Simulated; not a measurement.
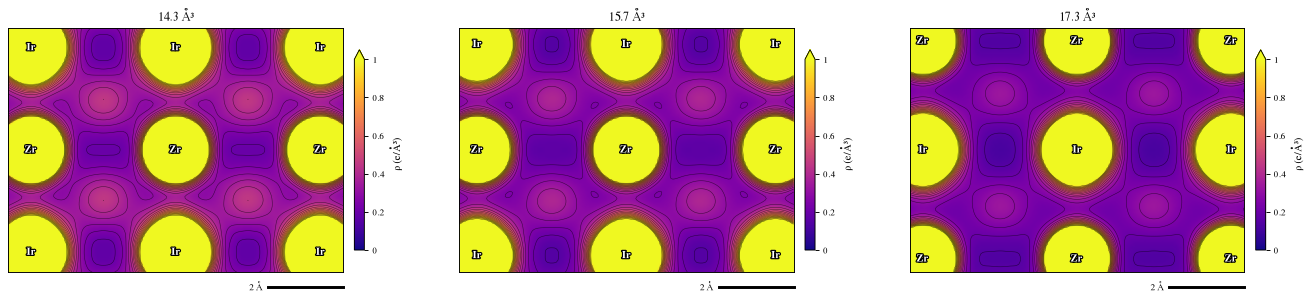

ZrIr$_{3}$. The valence electron density of cells scaled evenly to different volumes (given per atom above each panel), on the (101) plane of each (indices in the axes of the cell below), at one length scale and on one colour scale.

Computed without spin polarisation.

Level of theory: DFT PBE, scalar-relativistic, plane waves, PAW.

The density is the valence pseudo-density of a PAW calculation; it isn't the true density close to the nuclei.

The largest cell:

```xyz
4
Lattice="4.1053 0.0000 0.0000 0.0000 4.1053 0.0000 0.0000 0.0000 4.1053" Properties=species:S:1:pos:R:3 pbc="T T T"
Zr    0.0000    0.0000    0.0000
Ir    0.0000    2.0526    2.0526
Ir    2.0526    0.0000    2.0526
Ir    2.0526    2.0526    0.0000
```

| volume (Å³/atom) | Zr–Ir contact in the plane (Å) | ρ at its midpoint (e/Å³) | pressure (GPa) | 
| --- | --- | --- | --- |
| 14.31 | 2.725 | 0.385 | 31.8 | 
| 15.25 | 2.784 | ? | ? | 
| 15.72 | 2.812 | 0.333 | 0.0 | 
| 17.30 | 2.903 | 0.287 | −20.5 | 

What values belong in the row with question marks?

Over the known rows ln ρ falls by 1.65 per Å of Zr–Ir distance (a least-squares line), which gives 0.349 e/Å³ at 2.784 Å; the calculation gives 0.349 e/Å³. For the pressure, a straight line in volume between the neighbouring rows gives 10.6 GPa; the calculation gives 8.8, lower because pressure rises ever faster on compression.

Wall time of the runs with 4 atoms in the input: PBE single point (3 runs), 7.2 to 8.3 s each; PBE cell relaxation, 55 s. They ran on one thread of Intel Xeon Platinum 8259CL (Skylake/Cascade Lake). Launch command: `dft run input.yaml --threads 1 --pin off --max-ram 2560MiB --backend cpu --events-out ev --progress --plain --runs-dir out`. This isn't a like-for-like benchmark. The hosts were shared, and the program was a development build.
